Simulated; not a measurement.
# Geometry relaxation of HfTe2

System: HfTe2 (slab, 6 atoms in the cell).
Method: DFT PBE+D3(BJ), scalar-relativistic, plane waves, PAW, PAW set soft_1.

The structure derives from a Materials Project entry. The run did not end well. The input holds or restrains some coordinates. Forces given for the steps count only the free coordinates.

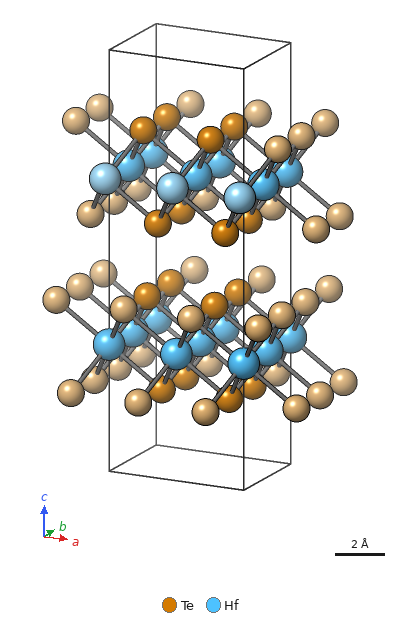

Fig. 1: The structure as given in the input (ball-and-stick view of the 2 × 2 repeat of the cell, with the vacuum cut short, seen slightly off an axis; neighbours outside the cell are drawn fainter). An atom can appear more than once, as a periodic image. Near neighbours in the periodic cell (some may lie outside the picture): Te has 3 Hf at 2.87 to 2.88 Å; Hf has 6 Te at 2.87 to 2.88 Å.

## Input file
```yaml
crystal:
  lattice:
    - [3.9029809388, 0.0, 0.0]
    - [-1.9514904694, 3.3800806435, 0.0]
    - [0.0, 0.0, 24.6851091357]
  atoms:
    - { symbol: Te, position: [0.6666666667, 0.3333333333, 0.1822961355] }
    - { symbol: Hf, position: [0.0, 0.0, 0.2550556503] }
    - { symbol: Te, position: [0.3333333333, 0.6666666667, 0.3273705889] }
    - { symbol: Te, position: [0.6666666667, 1.1666666667, 0.4669849474] }
    - { symbol: Hf, position: [0.0, 0.8333333333, 0.5393044255] }
    - { symbol: Te, position: [0.3333333333, 1.5, 0.6120622982] }
basis:
  ecutwfc: 420
kpoints:
  mp_grid: { grid: [9, 9, 1] }
hamiltonian:
  xc: pbe
  pseudopotentials: { kind: paw, paw: { folder: soft_1 } }
  dispersion: d3bj
scf:
  occupations: { method: gaussian, width: 0.1 }
output:
  forces: true
  eigenvalues: true
relax:
  adjacent_minimum: "off"
  f_tol: 0.003
  max_steps: 20
  constraints: [{ site: 0 }, { sites: [1, 2, 3, 4, 5], fix: xy }]
efield:
  axis: 3
  dipole_correction: true
  ramp_width: 0.04
```

Run on 1 thread of Arm Neoverse V2, 24 GiB of memory available, shared host.

Command:
```bash
dft run input.yaml --threads 1 --pin off --max-ram 3072MiB --backend cpu --events-out ev --progress --plain --runs-dir out
```

## The program's output
```
Engine: dft, aarch64-unknown-linux-gnu
Pseudopotentials: kind: paw
Pseudopotential: Te, paw, valence charge 16, recommended cutoff 420 eV (normal), [file]
Pseudopotential: Hf, paw, valence charge 26, recommended cutoff 420 eV (normal), [file]
Functional definition: PBE
  parameter kappa = 0.804
  parameter beta = 0.06672455060314922
  exchange = pbe_x(kappa = kappa, mu = beta*pi^2/3)
  correlation = pbe_c(beta = beta)
Crystal: 6 atoms, lattice volume = 325.656 Å³
Basis set: ecut = 420 eV, 6455 PW (Γ), exchange–correlation on 54×54×360 points (8 copies of the dense FFT grid, shifted against one another)
Bands: 70, of which v1, the nominal top of the filled ones, is band 58 counted from 1 (57 counted from 0)
Symmetry: 1 space group operations
k-points: 41 of 81 (time reversal used)
Non-local potential: Te, projectors of the file, l = 0: 2, l = 1: 2, l = 2: 2, l = 3: 1
Non-local potential: Hf, projectors of the file, l = 0: 3, l = 1: 2, l = 2: 2, l = 3: 3
PAW form: soft (Blöchl's): semilocal exchange-correlation on the pseudo side does not see the compensation charge
PAW one-centre angular grid: Te, 590 points (default); XC on 64 Gauss nodes
PAW one-centre angular grid: Hf, 590 points (default); XC on 64 Gauss nodes
Initial density: superposition of atomic densities (neutral atoms: chi_scale 0, normalization atom)
Initial wavefunctions: pseudopotential atomic-orbital guess
Functional: x = pbe(κ = 0.804, μ = 0.2195149727645171), c = pbe(β = 0.06672455060314922)
iter 1 solved again at ethr=1.77e-3 eV; its pass at ethr=3.10e-3 eV (dr2=2.06e0 eV) is discarded
SCF iter   1: F=—  HF=-59372.147831 eV  |F-HF|=—  |Δ(HF+E_count)|=         —  Δρ=2.12e-2  dr2=2.05e0  ethr=1.77e-3  p=-0.000 e·Å  D=-7.08e-9 V/Å  ΔV_dip=0.00 eV  dr2_dipole=1.69e-8  V_vac-E_F(+/−)=5.58/5.58 eV  ⟨swp⟩=1.2  Hψ=14761  notcnv=0
efield: sawtooth ramp at fractional position 0.8772 (placed from the atoms, in the widest stretch of the axis that holds none; the zero of the levels goes with the place), width 0.0400; the density the first Hamiltonian is built on has a dipole p = -0.000 e·Å; the dipole correction subtracts the counter field D = -7.08e-9 V/Å, which shifts the + side's vacuum level by +0.00 eV against the − side's; the planar-averaged density in the ramp window peaks in size at 8.5e-7 e/Å³
preconditioner: auto → LDOS  [metal: Δε(μ)=0.097 eV  Ē_g=11.170 eV  σ=0.100 eV  W_gap=0.45  n_scr=84 (ndim 8)  ℏωp=15.9 eV  f_vac=0.438  D(μ)=1.11/eV (n_scr^D=6)  β→1.0]
SCF iter   2: F=—  HF=-59372.170996 eV  |F-HF|=—  |Δ(HF+E_count)|=   2.32e-2  Δρ=1.55e-2  dr2=1.30e0  ethr=1.77e-3  p=0.000 e·Å  D=9.90e-6 V/Å  ΔV_dip=-0.00 eV  dr2_dipole=2.69e-5  V_vac-E_F(+/−)=4.16/4.16 eV  ⟨swp⟩=3.9  Hψ=8117  notcnv=0  defer=125
SCF iter   3: F=—  HF=-59371.718073 eV  |F-HF|=—  |Δ(HF+E_count)|=   4.53e-1  Δρ=4.46e-3  dr2=8.48e-2  ethr=1.12e-3  p=0.000 e·Å  D=8.21e-5 V/Å  ΔV_dip=-0.00 eV  dr2_dipole=5.61e-11  V_vac-E_F(+/−)=4.86/4.86 eV  ⟨swp⟩=3.1  Hψ=5825  notcnv=0  defer=188
SCF iter   4: F=—  HF=-59371.681039 eV  |F-HF|=—  |Δ(HF+E_count)|=   3.70e-2  Δρ=1.59e-3  dr2=1.27e-2  ethr=7.31e-5  p=-0.000 e·Å  D=-1.71e-5 V/Å  ΔV_dip=0.00 eV  dr2_dipole=1.85e-7  V_vac-E_F(+/−)=4.83/4.83 eV  ⟨swp⟩=2.0  Hψ=5432  notcnv=0  defer=235
SCF iter   5: F=—  HF=-59371.677815 eV  |F-HF|=—  |Δ(HF+E_count)|=   3.22e-3  Δρ=4.24e-4  dr2=6.26e-4  ethr=1.10e-5  p=0.000 e·Å  D=4.34e-6 V/Å  ΔV_dip=-0.00 eV  dr2_dipole=4.32e-8  V_vac-E_F(+/−)=4.76/4.76 eV  ⟨swp⟩=2.0  Hψ=4601  notcnv=0  defer=235
SCF iter   6: F=—  HF=-59371.678034 eV  |F-HF|=—  |Δ(HF+E_count)|=   2.19e-4  Δρ=1.25e-4  dr2=3.15e-5  ethr=5.40e-7  p=0.000 e·Å  D=2.57e-6 V/Å  ΔV_dip=-0.00 eV  dr2_dipole=8.34e-10  V_vac-E_F(+/−)=4.77/4.77 eV  ⟨swp⟩=2.2  Hψ=3602  notcnv=0  defer=235
SCF iter   7: F=—  HF=-59371.678076 eV  |F-HF|=—  |Δ(HF+E_count)|=   4.16e-5  Δρ=4.12e-5  dr2=2.44e-6  ethr=2.71e-8  p=0.000 e·Å  D=5.86e-6 V/Å  ΔV_dip=-0.00 eV  dr2_dipole=1.13e-12  V_vac-E_F(+/−)=4.77/4.77 eV  ⟨swp⟩=2.5  Hψ=4702  notcnv=0  defer=236
iter 8 did not close the SCF: its close was put off until two iterations running show no level that it waits for move by more than its bar (scf_convergence_deferred on its scf_iter line)
SCF iter   8: F=-59371.678082 eV  HF=-59371.678082 eV  |F-HF|=5.11e-8  |Δ(HF+E_count)|=   6.19e-6  Δρ=6.56e-6  dr2=1.53e-7  ethr=1.94e-10  p=0.000 e·Å  D=2.62e-6 V/Å  ΔV_dip=-0.00 eV  dr2_dipole=2.36e-12  V_vac-E_F(+/−)=4.77/4.77 eV  ⟨swp⟩=12.7  Hψ=17299  notcnv=0
iter 9 did not close the SCF: its close was put off until two iterations running show no level that it waits for move by more than its bar (scf_convergence_deferred on its scf_iter line)
SCF iter   9: F=-59371.678082 eV  HF=-59371.678082 eV  |F-HF|=1.52e-8  |Δ(HF+E_count)|=   1.05e-7  Δρ=1.55e-6  dr2=7.31e-9  ethr=1.32e-10  p=0.000 e·Å  D=6.42e-6 V/Å  ΔV_dip=-0.00 eV  dr2_dipole=4.82e-11  V_vac-E_F(+/−)=4.77/4.77 eV  ⟨swp⟩=3.6  Hψ=11130  notcnv=0
SCF iter  10: F=-59371.678082 eV  HF=-59371.678082 eV  |F-HF|=3.11e-9  |Δ(HF+E_count)|=   1.82e-8  Δρ=6.82e-7  dr2=3.66e-9  ethr=6.30e-12  p=0.000 e·Å  D=3.66e-6 V/Å  ΔV_dip=-0.00 eV  dr2_dipole=8.73e-11  V_vac-E_F(+/−)=4.77/4.77 eV  ⟨swp⟩=3.3  Hψ=8863  notcnv=0
SCF 1 converged in 10 iterations: F = -59371.678082 eV  dr2 = 3.66e-9
  greatest PAW one-centre occupation: 0.998 electrons in one spin orbital (limit 2), on the Hf atom at site 1 (counted from 0), in its partial waves of l = 0
relax step   1: F+E_penalty+E_count = -59371.67808193 eV  Δ(F+E_penalty+E_count) = +0.000e0 eV  max|allowed force component| = 1.027e-1 eV/Å  Δτ_max = 0.0000 Å  (10 SCF iters, dr2 threshold 2.25e-7 eV, accepted)
Initial density: handed on by an earlier stage of this run
Initial wavefunctions: those handed on with the density
iter 1 solved again at ethr=8.03e-5 eV; its pass at ethr=3.10e-3 eV (dr2=9.32e-2 eV) is discarded
SCF iter   1: F=—  HF=-59371.684650 eV  |F-HF|=—  |Δ(HF+E_count)|=         —  Δρ=6.24e-3  dr2=9.20e-2  ethr=8.03e-5  p=-0.000 e·Å  D=-1.25e-6 V/Å  ΔV_dip=0.00 eV  dr2_dipole=7.34e-4  V_vac-E_F(+/−)=4.74/4.74 eV  ⟨swp⟩=1.7  Hψ=10386  notcnv=0  defer=160
efield: sawtooth ramp at fractional position 0.8772 (handed on by an earlier solve), width 0.0400; the density the first Hamiltonian is built on has a dipole p = -0.000 e·Å; the dipole correction subtracts the counter field D = -1.25e-6 V/Å, which shifts the + side's vacuum level by +0.00 eV against the − side's; the planar-averaged density in the ramp window peaks in size at 5.7e-6 e/Å³
preconditioner: auto → LDOS  [metal: Δε(μ)=0.025 eV  Ē_g=11.404 eV  σ=0.100 eV  W_gap=0.14  n_scr=84 (ndim 8)  ℏωp=15.9 eV  f_vac=0.452  D(μ)=2.37/eV (n_scr^D=8)  β→1.0]
SCF iter   2: F=—  HF=-59371.690200 eV  |F-HF|=—  |Δ(HF+E_count)|=   5.55e-3  Δρ=2.50e-3  dr2=2.50e-2  ethr=7.93e-5  p=0.007 e·Å  D=3.86e-3 V/Å  ΔV_dip=-0.10 eV  dr2_dipole=2.84e-4  V_vac-E_F(+/−)=4.70/4.79 eV  ⟨swp⟩=2.0  Hψ=5269  notcnv=0  defer=160
SCF iter   3: F=—  HF=-59371.686478 eV  |F-HF|=—  |Δ(HF+E_count)|=   3.72e-3  Δρ=1.13e-3  dr2=8.14e-3  ethr=2.16e-5  p=-0.005 e·Å  D=-2.65e-3 V/Å  ΔV_dip=0.07 eV  dr2_dipole=6.55e-4  V_vac-E_F(+/−)=4.81/4.74 eV  ⟨swp⟩=2.0  Hψ=5269  notcnv=0  defer=160
SCF iter   4: F=—  HF=-59371.684917 eV  |F-HF|=—  |Δ(HF+E_count)|=   1.56e-3  Δρ=4.59e-4  dr2=6.79e-4  ethr=7.02e-6  p=-0.001 e·Å  D=-3.34e-4 V/Å  ΔV_dip=0.01 eV  dr2_dipole=2.62e-6  V_vac-E_F(+/−)=4.77/4.76 eV  ⟨swp⟩=2.0  Hψ=3242  notcnv=0  defer=160
SCF iter   5: F=—  HF=-59371.684723 eV  |F-HF|=—  |Δ(HF+E_count)|=   1.93e-4  Δρ=8.38e-5  dr2=4.13e-5  ethr=5.86e-7  p=-0.000 e·Å  D=-1.63e-4 V/Å  ΔV_dip=0.00 eV  dr2_dipole=1.82e-6  V_vac-E_F(+/−)=4.76/4.76 eV  ⟨swp⟩=2.0  Hψ=4977  notcnv=0  defer=160
SCF iter   6: F=—  HF=-59371.684757 eV  |F-HF|=—  |Δ(HF+E_count)|=   3.36e-5  Δρ=2.58e-5  dr2=2.88e-6  ethr=3.56e-8  p=-0.000 e·Å  D=-1.53e-5 V/Å  ΔV_dip=0.00 eV  dr2_dipole=7.64e-10  V_vac-E_F(+/−)=4.76/4.76 eV  ⟨swp⟩=2.0  Hψ=5211  notcnv=0  defer=215
```

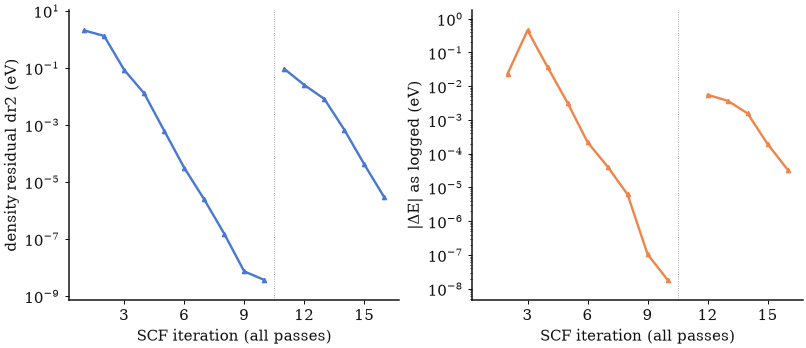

Fig. 2: Convergence of the self-consistent field: density residual dr2 and size of the energy change against the SCF iteration. Dotted lines part the SCF passes that the log prints in full.

```
Step cancelled. What follows is not a result of the run: it is the report of the last solve that finished, which converged after 10 SCF iterations.
Free energy (F): -59371.678082 eV
Harris-Foulkes:  -59371.678082 eV  (|F-HF|=3.11e-9)
Internal energy: -59371.665901 eV  (E = F + TS)
E sigma→0 (E₀):  -59371.671991 eV
Entropy (-TS):   -0.012181 eV (-2.030 meV/atom)
Fermi energy:    3.870509 eV
Dipole field:    D = -0.000006 V/Å  (p = -0.000011 e·Å, saw-weighted, corrected)
Work function:   Φ+ = 4.7673 eV   Φ− = 4.7672 eV
Levels:          The Fermi level and band energies are counted from a zero that moves with the ramp; work functions are not
--- Per-component energies (eV) ---
  E_band       = -2137.513222
  E_kinetic    = 1500.749659
  E_local      = -107758.599821  (includes V_loc(G=0)·N_el)
  E_nonlocal   = 386.300414
  E_hartree    = 53178.410537
  E_xc         = -1020.031112
  E_vxc        = -913.756491  (∫ρ·V_xc dr)
  E_paw        = -34084.037661  (= ΣΔE_a)
  E_vpaw       = -1709.030045  (= ΣTr[D̂ρ^β])
  E_aug_tail   = 0.000521  (compensation charges beyond the density's cutoff)
  E_efield     = 0.000000  (sawtooth field / dipole correction)
  E_vefield    = -0.000000  (∫n·V_field dr)
  E_ewald      = 28427.713622
  E_disp       = -2.172060  (pairwise vdW)
  E_smearing   = -0.012181  (= −TS)
  E_closure    = -0.000000  (closes the sum)
  Σ components = -59371.678082   (vs F -59371.678082, Δ=0.00e0)
--- Forces (eV/Å), atoms counted from 1 ---
  atom   1  Te    -0.00225528    -0.00247956     0.00046087
  atom   2  Hf     0.00660717    -0.01319069     0.00679566
  atom   3  Te     0.00375506    -0.04071036     0.10271861
  atom   4  Te    -0.00375442     0.04070780    -0.10188667
  atom   5  Hf    -0.00660752     0.01319396    -0.00776331
  atom   6  Te     0.00225493     0.00247912    -0.00032322
  max |Σ_I F_I| component: 1.94e-6 eV/Å
--- Band table (eV; the first three rows and the last of 41) ---
  k-point 0: bands = ["-58.9334", "-58.9333", "-32.5131", "-32.5124", "-32.5098", "-32.5094", "-32.4944", "-32.4940", "-32.4922", "-32.4913", "-32.4860", "-32.4849", "-32.4380", "-32.4379", "-32.4378", "-32.4377", "-32.4160", "-32.4159", "-32.4154", "-32.4153", "-32.4040", "-32.4039", "-27.5231", "-27.5230", "-27.5161", "-27.5160", "-27.5125", "-27.5124", "-8.9017", "-8.9011", "-8.8769", "-8.8763", "-8.8759", "-8.8757", "-8.8615", "-8.8614", "-8.8613", "-8.8611", "-8.8572", "-8.8570", "-8.8561", "-8.8559", "-8.2362", "-8.1000", "-7.2436", "-7.0589", "-1.0475", "-0.4426", "1.8994", "1.9506", "1.9596", "1.9676", "1.9799", "2.9613", "4.3176", "4.3768", "4.3996", "4.4479", "4.7474", "4.9013", "4.9051", "4.9074", "4.9091", "5.1461", "7.8361", "7.9907", "8.1002", "8.1054", "8.1158", "8.2201"]
  k-point 1: bands = ["-58.9332", "-58.9330", "-32.5132", "-32.5125", "-32.5092", "-32.5089", "-32.4944", "-32.4939", "-32.4923", "-32.4915", "-32.4856", "-32.4846", "-32.4379", "-32.4378", "-32.4374", "-32.4373", "-32.4162", "-32.4161", "-32.4154", "-32.4154", "-32.4037", "-32.4036", "-27.5229", "-27.5228", "-27.5198", "-27.5197", "-27.5181", "-27.5180", "-8.8998", "-8.8993", "-8.8771", "-8.8769", "-8.8752", "-8.8747", "-8.8630", "-8.8627", "-8.8611", "-8.8609", "-8.8586", "-8.8584", "-8.8569", "-8.8567", "-8.1006", "-7.9649", "-7.1880", "-7.0143", "-0.8865", "-0.3005", "1.2485", "1.5243", "1.9874", "2.0075", "2.4673", "3.0244", "3.1851", "3.2279", "3.7794", "3.8336", "4.7068", "4.8451", "5.3668", "5.4699", "5.4862", "5.7343", "7.3863", "7.5175", "7.9265", "8.0575", "8.2044", "8.4242"]
  k-point 2: bands = ["-58.9326", "-58.9325", "-32.5134", "-32.5127", "-32.5080", "-32.5076", "-32.4941", "-32.4935", "-32.4926", "-32.4920", "-32.4847", "-32.4838", "-32.4380", "-32.4379", "-32.4359", "-32.4358", "-32.4168", "-32.4167", "-32.4154", "-32.4153", "-32.4027", "-32.4027", "-27.5479", "-27.5478", "-27.5236", "-27.5235", "-27.5125", "-27.5124", "-8.8955", "-8.8953", "-8.8803", "-8.8801", "-8.8728", "-8.8723", "-8.8650", "-8.8646", "-8.8614", "-8.8612", "-8.8607", "-8.8605", "-8.8562", "-8.8560", "-7.7293", "-7.5967", "-7.0351", "-6.8949", "-0.4566", "0.0072", "0.6139", "0.8895", "1.5036", "1.6123", "2.0007", "2.0451", "2.6554", "2.9777", "3.2008", "3.2721", "4.3468", "4.4588", "5.7352", "5.9751", "6.0252", "6.1521", "7.1631", "7.4869", "7.8600", "8.0358", "8.7865", "8.9661"]
  k-point 40: bands = ["-58.9316", "-58.9315", "-32.5116", "-32.5111", "-32.5085", "-32.5082", "-32.4956", "-32.4952", "-32.4911", "-32.4904", "-32.4828", "-32.4821", "-32.4379", "-32.4378", "-32.4336", "-32.4335", "-32.4173", "-32.4172", "-32.4157", "-32.4156", "-32.4012", "-32.4011", "-27.5881", "-27.5880", "-27.5351", "-27.5350", "-27.4998", "-27.4997", "-8.8898", "-8.8896", "-8.8858", "-8.8856", "-8.8743", "-8.8738", "-8.8646", "-8.8643", "-8.8606", "-8.8604", "-8.8590", "-8.8588", "-8.8549", "-8.8546", "-6.9865", "-6.8634", "-6.6918", "-6.6215", "-0.7262", "-0.6245", "0.0597", "0.3176", "0.9045", "1.3176", "1.5265", "1.6085", "1.9824", "2.1546", "2.2419", "2.4469", "4.4474", "4.6531", "6.0261", "6.2030", "6.6091", "6.6454", "7.3345", "7.4207", "7.9811", "8.4400", "8.4848", "8.9742"]
End of that report.
Error: SIGTERM received: cancelled by the caller after 6 completed SCF iterations
```

## What the run reported

| quantity | value |
| --- | --- |
| outcome | stopped at the time limit |
| wall time | 2.7 min |
| peak memory | 0.93 GiB |

## What went wrong

The run was cut off by its time limit, so the output is incomplete.
